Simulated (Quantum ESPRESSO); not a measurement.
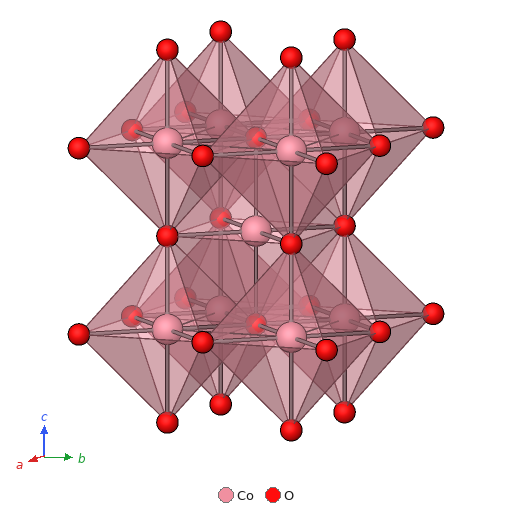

System: CoO, space group I4/mmm (No. 139). The picture shows the conventional cell.

Input of the run:
```
&CONTROL
  calculation = 'scf'
  prefix = 'pwscf'
  outdir = './tmp'
  pseudo_dir = './pseudo'
  tstress = .true.
  disk_io = 'nowf'
/
&SYSTEM
  ibrav = 0
  nat = 2
  ntyp = 2
  ecutwfc = 55
  ecutrho = 440
  nbnd = 21
  occupations = 'smearing'
  smearing = 'fd'
  degauss = 0.00367493
  nspin = 2
  starting_magnetization(1) = 0.1176
  starting_magnetization(2) = 0
/
&ELECTRONS
  conv_thr = 4d-10
  electron_maxstep = 120
  mixing_beta = 0.3
/
ATOMIC_SPECIES
Co    58.9332 Co_pbe_v1.2.uspp.F.UPF
O     15.9990 O.pbe-n-kjpaw_psl.0.1.UPF
CELL_PARAMETERS angstrom
  -1.5080000000    1.5080000000    2.1072475377
   1.5080000000   -1.5080000000    2.1072475377
   1.5080000000    1.5080000000   -2.1072475377
ATOMIC_POSITIONS crystal
Co     0.0000000000    0.0000000000    0.0000000000
O      0.5000000000    0.5000000000    0.0000000000
K_POINTS automatic
12 12 12 0 0 0
```

Launched with:
```bash
OMP_NUM_THREADS=1 mpirun -n 2 pw.x -nk 2 -in pw.in > pw.out
```

Method: plane-wave DFT, collinear spins; energies at scaled volumes of the given cell, shape and fractions fixed, counted from the fit's minimum, third-order Birch-Murnaghan fit (Quantum ESPRESSO 7.5). Level: PBE, collinear spin.

k mesh 12×12×12; occupations Fermi–Dirac; smearing width 0.05 eV; potentials SSSP 1.3 efficiency PBE; wave cutoff 748.3 eV; density cutoff 5987 eV.

Describe the result: the energy and pressure against volume. The volume takes the values 9.01, 9.20, 9.39, 9.58, 9.78, 9.97, 10.16 Å³/atom.

A third-order Birch–Murnaghan fit gives V0 = 9.60 Å³/atom, B0 = 181 GPa. The energy is 22.48 meV/atom at volume 9.01 Å³/atom and 16.93 meV/atom at 10.16 Å³/atom; the lowest computed point is at volume 9.58 Å³/atom (0.00 meV/atom). The pressure falls from 12.23 GPa at volume 9.01 Å³/atom to −9.57 GPa at 10.16 Å³/atom, and changes sign near 9.59 Å³/atom.

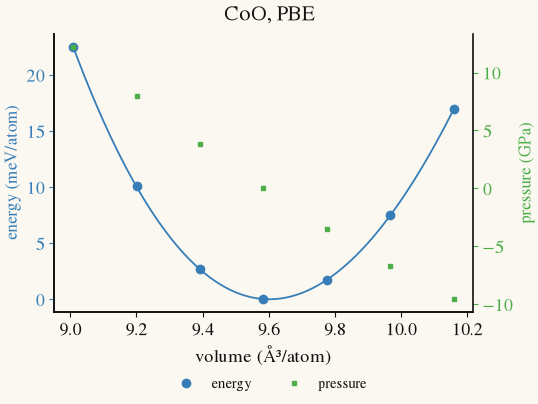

Note: the atomic fractions, and in a volume scan the shape, are frozen while scaling, which makes layered, chain and framework solids too stiff.

Run time: the PBE equation of state behind this (2 atoms in its input) took 4.3 min of wall time on 2 MPI ranks of AMD EPYC 9R45 (Zen 5). The host was shared, so the time is rough.
